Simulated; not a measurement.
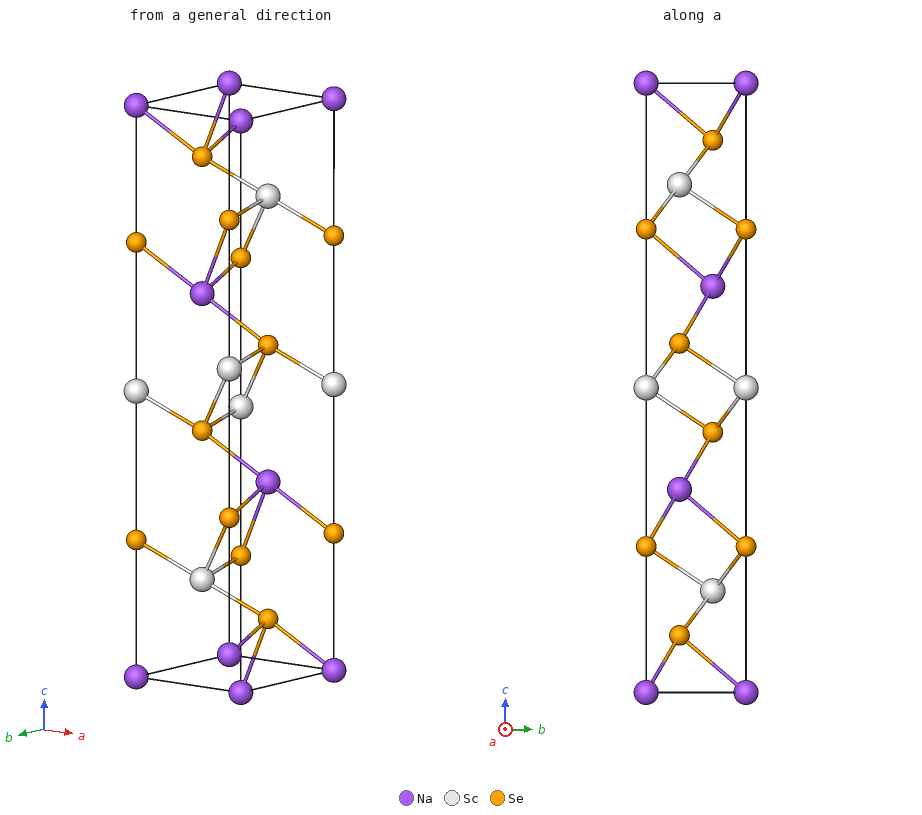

A ball-and-stick rendering, viewed from a general direction and along the a axis. One conventional unit cell is framed, with atoms on its boundary repeated.

Find the formula by counting the atoms in the cell.

Answer. NaScSe$_{2}$. The cell holds 3 Na, 3 Sc, 6 Se, counting shared atoms by their share.

What kind of lattice is this?

Answer. Rhombohedral (trigonal R) lattice; the crystal system is trigonal.

What is the Hermann-Mauguin symbol of the space group?

Answer. R-3m (No. 166), with Na on 3a, Sc on 3b and Se on 6c.

Name the structure type.

Answer. Α-NaFeO₂ type.

Is the bonded network molecular, chain-like, layered or three-dimensional?

Answer. With all bonds counted the structure is a three-dimensional framework. Leaving out the bonds to Na, what remains is ScSe2 layers parallel to (001).

The initial geometry was a structure as deposited in the Crystallography Open Database. Earlier steps of the study may have refined or changed the cell and positions. The program was used for an electronic-structure calculation on it.

Run time: a run of the PBEsol single point behind this (4 atoms in its input) took 8.7 s of wall time on one thread (processor not recorded). Launch command: `dft run input.yaml --threads 1 --pin off --max-ram 1331MiB --backend cpu --events-out ev --progress --plain --runs-dir out`. The program was a development build.
